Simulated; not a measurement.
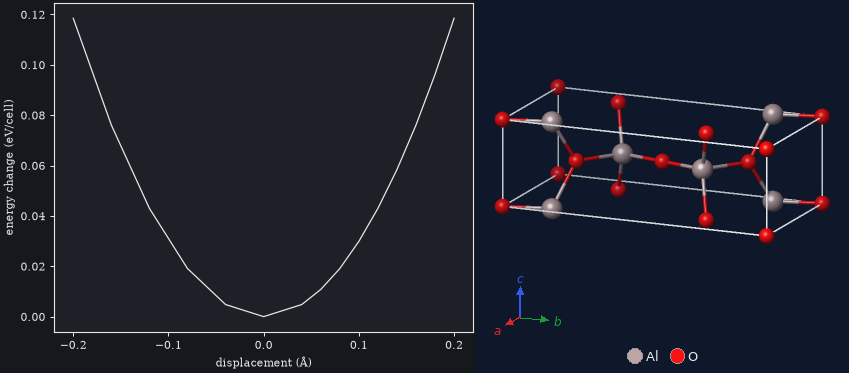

The plot gives the computed energy change against displacement for Al₂O₃, space group Pnnm (No. 58). The cell is drawn beside the plot.

Structure:
```
CELL_PARAMETERS angstrom
4.62895 0.00000 0.00000
0.00000 9.60880 0.00000
0.00000 0.00000 2.99543
ATOMIC_POSITIONS crystal
Al 0.41496 0.33080 0.50000
Al 0.58504 0.66920 0.50000
Al 0.91496 0.16920 0.00000
Al 0.08504 0.83080 0.00000
O 0.73265 0.22260 0.50000
O 0.00000 0.00000 0.00000
O 0.76735 0.72260 0.00000
O 0.23265 0.27740 0.00000
O 0.26735 0.77740 0.50000
O 0.50000 0.50000 0.50000
```

Method: one atom of a crystal moved along a line, all else fixed, by plane-wave density functional theory with PAW datasets, free energies less that of the undisturbed cell, pressure positive in compression; scalar-relativistic. Level: r2SCAN, no spin polarisation.

- wave cutoff: 500 eV
- k mesh: 6×4×8
- occupations: Gaussian
- smearing width: 0.05 eV
- k shift: (0, 0, 0) (mesh steps)
- start: relaxed
- moved atom: 6
- direction: (1, 0, 0) (Cartesian unit vector)

The points at displacement −0.16, −0.08, 0.04, 0.12 and 0.2 follow from computed ones by symmetry.

From this curve and the settings, what does the calculation give for the force along the direction (sum over moved atoms), pressure and gap on the k mesh at the same points?

The force along the direction (sum over moved atoms) falls from 1.17 eV/Å at displacement −0.20 Å to −1.17 eV/Å at 0.20 Å, and changes sign near 0.00 Å. The pressure goes from −0.166 GPa at displacement −0.20 Å to −0.166 GPa at 0.20 Å, not monotonically, with a high of 0.004 GPa at 0.00 Å. The gap on the k mesh stays open and runs from 4.033 eV at displacement −0.20 Å to 4.033 eV at 0.20 Å, with its largest value, 4.123 eV, at 0.00 Å.

| displacement (Å) | force along the direction (sum over moved atoms) (eV/Å) | pressure (GPa) | gap on the k mesh (eV) |
| --- | --- | --- | --- |
| −0.20 | 1.17 | −0.166 | 4.033 |
| −0.16 | 0.94 | −0.105 | 4.068 |
| −0.12 | 0.71 | −0.057 | 4.094 |
| −0.08 | 0.48 | −0.023 | 4.111 |
| −0.04 | 0.24 | −0.003 | 4.120 |
| 0.00 | 0.00 | 0.004 | 4.123 |
| 0.04 | −0.24 | −0.003 | 4.120 |
| 0.06 | −0.36 | −0.011 | 4.117 |
| 0.08 | −0.48 | −0.023 | 4.111 |
| 0.10 | −0.60 | −0.039 | 4.104 |
| 0.12 | −0.71 | −0.057 | 4.094 |
| 0.14 | −0.83 | −0.080 | 4.083 |
| 0.16 | −0.94 | −0.105 | 4.068 |
| 0.18 | −1.06 | −0.134 | 4.052 |
| 0.20 | −1.17 | −0.166 | 4.033 |

Cost: 10 of the runs behind this (r2SCAN single point; inputs of 10 atoms) took 21 to 45 s of wall time each (median 33 s), on 2 threads of Arm Neoverse V2 or Intel Xeon Platinum 8259CL (Skylake/Cascade Lake). Launch command: `dft run input.yaml --threads 2 --pin off --max-ram 5120MiB --backend cpu --events-out ev --progress --plain --runs-dir out`. The hosts were shared, and the program was a development build.
